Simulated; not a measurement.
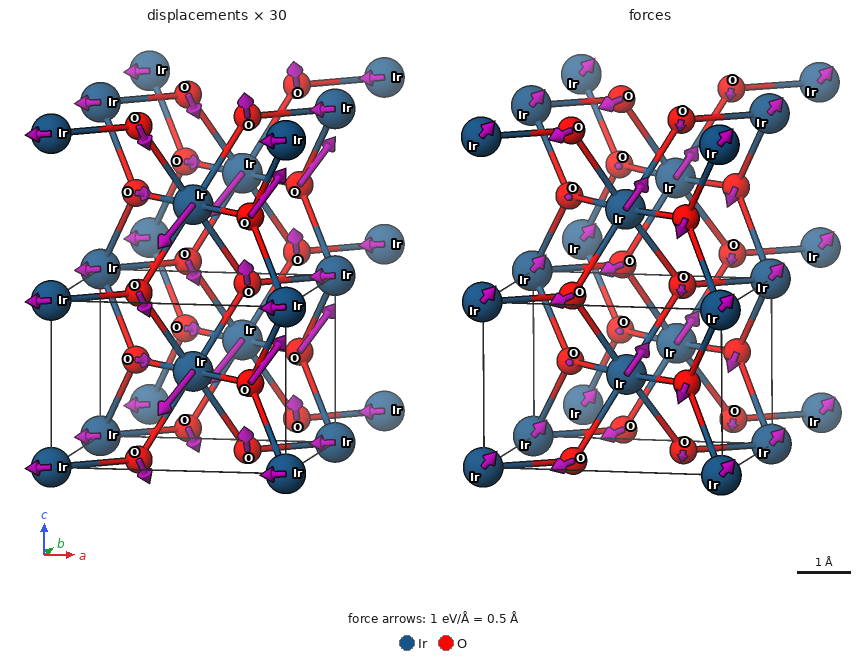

Left: a crystal of IrO2 (built on the IrO2-type type), with purple arrows for the displacements applied to it (without the part that the change of the cell carries along). Right: the displaced structure with the computed forces. Besides, the cell is strained by +1.6 % along [3 1 −1], +1.1 % along [−1 3 0], −1.0 % roughly along c (volume +1.7 %). A ball-and-stick model of the cell of the calculation, repeated 1 × 2 × 2 with one cell outlined, seen slightly off an axis.

The calculation used DFT PBE, scalar-relativistic, plane waves, PAW. Set-up: plane-wave cutoff 420 eV; k-point mesh 6 × 6 × 10; occupations gaussian; smearing width 0.05 eV; collinear spin.

Where do the forces point?

Atoms are displaced by up to 0.04 Å (root mean square over those that move 0.03 Å) relative to the cell. No relaxation follows. Energy change: +17.7 meV per atom. Pressure: 0.0 GPa before, −2.6 GPa after. The principal stresses (compression positive) are 3.2 GPa roughly along c, −5.2 GPa roughly along [1 −2 −1], −5.9 GPa roughly along [2 1 0]. The largest force is 1.8 eV/Å, on an Ir atom. The forces mostly point back along the displacements (cosine −0.75). Both are metals. Near-neighbour distances before and after: Ir–O 1.975 → 1.980 to 2.023 Å, Ir–O 2.009 → 1.964 to 2.046 Å. The space group (tolerance 0.01 Å) goes from P4_2/mnm (No. 136) to P1 (No. 1).

Wall times with 6 atoms in the input: PBE cell relaxation, 26 s; PBE single point, 30 s. They ran on 4 threads of Arm Neoverse V2. Launch command: `dft run input.yaml --threads 4 --pin off --max-ram 7168MiB --backend cpu --events-out ev --progress --plain --runs-dir out`. The times give a sense of scale, and aren't a controlled comparison. The hosts were shared with other jobs. The program was a development build.
